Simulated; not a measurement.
```yaml
crystal:
  lattice:
    - [4.24213, 0.00000, 0.00000]
    - [-2.12107, 3.67380, 0.00000]
    - [0.00000, 0.00000, 32.92033]
  atoms:
    - { symbol: I, position: [0.33333, 0.66667, 0.44721] }
    - { symbol: Cd, position: [0.66667, 0.33333, 0.50000] }
    - { symbol: I, position: [0.00000, 0.00000, 0.55279] }
```

Computed with an electronic-structure code, DFT PBE+D3(BJ), scalar-relativistic, plane waves, PAW.

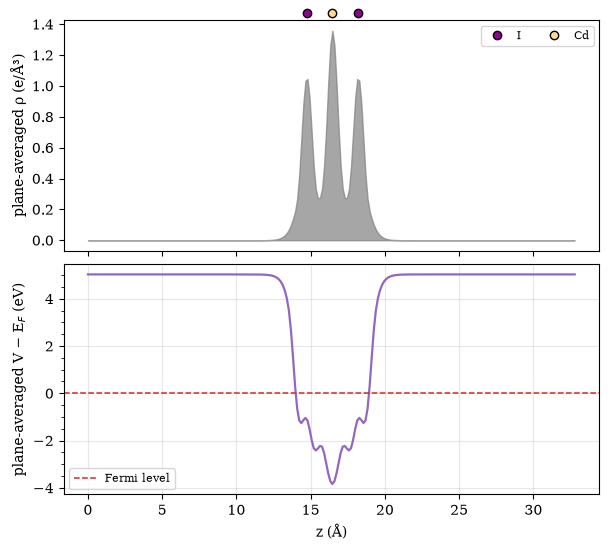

CdI$_{2}$ (slab). Plane average of the electrostatic potential energy of an electron and of the valence charge density (pseudo) across the slab. Circles mark the heights of the atoms.

Core electrons are frozen (PAW), and the valence fields are smoothed inside the atomic spheres.

Question: How far above the Fermi level of the calculation is the vacuum level?

Answer: 5.0 eV. The slab has a gap, so where the Fermi level lies in it, or at its edge, is a convention, and this isn't a work function in the metallic sense.

Question: How thick is the slab, and how wide the vacuum?

Answer: The outermost nuclei are 3.5 Å apart, in 3 atomic planes; the rest of the cell's height, 29.4 Å, is vacuum.

Run time: the PBE+D3(BJ) cell relaxation behind this (3 atoms in its input) took 2.4 min of wall time on one thread of Arm Neoverse N1. Command: `dft run input.yaml --threads 1 --pin off --max-ram 3072MiB --backend cpu --events-out ev --progress --plain --runs-dir out`. The host was shared, so the time is rough. The program was a development build.
